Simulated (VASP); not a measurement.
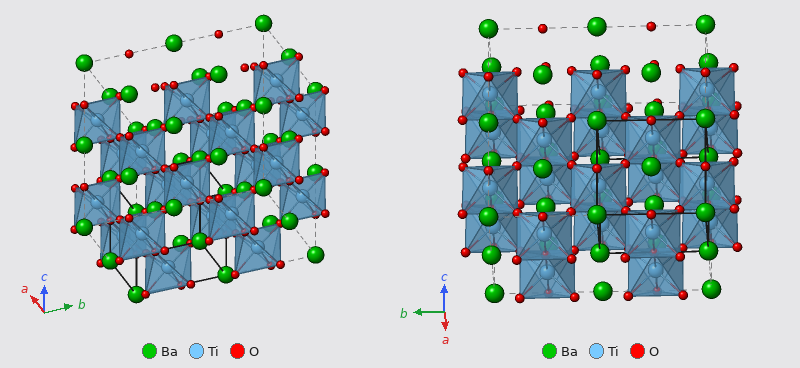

Polyhedra are drawn about Ti (bonds: O–Ti below 2.3 Å); other atoms are plain spheres. Two views of the same piece.

System BaTiO3 (space group Amm2, No. 38); source of the atomic positions: the geometry relaxed with VASP Kohn-Sham DFT of a periodic cell, LDA, VASP PAW LDA potentials, recommended in VASP 6.6.1.

What figure surrounds each Ti atom, and what does it share with the other drawn polyhedra?

Ti: TiO6 octahedron, sharing corners with six neighbours.

How do these polyhedra hang together as a whole?

They form a three-dimensional framework of corner-sharing octahedra.

Cost: the LDA cell relaxation behind this (5 atoms in its input) took 3.5 min on 2 MPI ranks of Intel Xeon Platinum 8259CL (Skylake/Cascade Lake). The host was shared with other jobs, which can slow a run.
